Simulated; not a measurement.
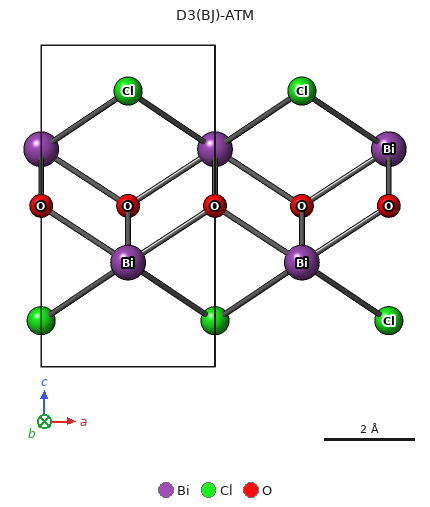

Crystalline BiClO (set up in P4/nmm), relaxed (cell and atoms) with several dispersion corrections. The picture shows the result with D3(BJ)-ATM. A ball-and-stick model of the cell of the calculation, repeated 2 × 1 × 1 with one cell outlined, seen along the b axis.

Computed with an electronic-structure code: PBEsol, built-in PAW. Settings: plane-wave cutoff 420 eV; k-point mesh 7 × 7 × 4; occupations fermi-dirac; smearing width 0.05 eV; no spin polarisation; cell and atoms relaxed; force threshold 0.01 eV/Å.

| dispersion correction | volume (Å³/atom) | a (Å) | c (Å) |
| --- | --- | --- | --- |
| D3(BJ)-ATM | 17.772 | 3.863 | 7.147 |
| D4 | ? | ? | ? |
| D3(BJ) | 17.684 | 3.860 | 7.121 |
| none | 18.461 | 3.880 | 7.356 |

Estimate the missing row from the others, and compare with the calculation.

Answer. With D4 the volume falls between D3(BJ)-ATM (17.772) and none (18.461). The calculation gives 17.919 Å³/atom (a = 3.867 Å, c = 7.188 Å). In order of volume: D3(BJ) < D3(BJ)-ATM < D4 < none; the spread is 4.4 %.

Whether another phase lies lower wasn't checked.

Time and hardware: 4 timed runs behind this (inputs of 6 atoms) took 21 to 33 s of wall time each, on 2 threads of Arm Neoverse V1. Of these: PBEsol cell relaxation, 21 s; PBEsol+D4 cell relaxation, 33 s. The times give a sense of scale, and aren't a controlled comparison. The hosts were shared, so the times are rough. The program was a development build.
